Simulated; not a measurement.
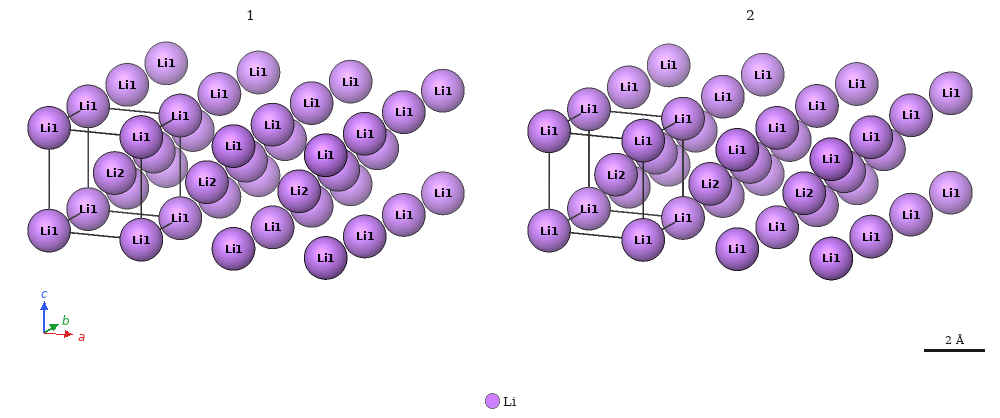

Two geometries of a crystal of Li (set up in Im-3m): one is the relaxed structure, the other was perturbed away from it. A spheres-only model of the cell of the calculation, repeated 3 × 3 × 1 with one cell outlined, seen slightly off an axis.

These are results of DFT PBEsol, scalar-relativistic, plane waves, PAW, not measurements. Settings: plane-wave cutoff 420 eV; k-point mesh 16 × 16 × 16; occupations gaussian; smearing width 0.1 eV; no spin polarisation.

Which one is perturbed?

Structure 1 is the perturbed one. Biaxial strain in the a–b plane, −2.0 %, is applied. The c axis and the atoms are relaxed. The drawn cell changes as follows: a = b 3.431 → 3.363 Å (−2.0 %), c 3.431 → 3.547 Å (+3.4 %); the volume changes by −0.7 %. The atoms keep their places relative to the cell (all moves are under 0.005 Å). Some distances before and after: Li–Li 2.972 → 2.966 Å. The space group (tolerance 0.01 Å) goes from Im-3m (No. 229) to I4/mmm (No. 139). The energy changes by less than 1 meV per atom.

Wall times with 2 atoms in the input, where recorded: PBEsol single point, 1.1 s; PBEsol cell relaxation, 15 s. They ran on one thread of Intel Xeon 6975P-C (Granite Rapids). The times give a sense of scale, and aren't a controlled comparison. The hosts were shared with other jobs. The program was a development build.
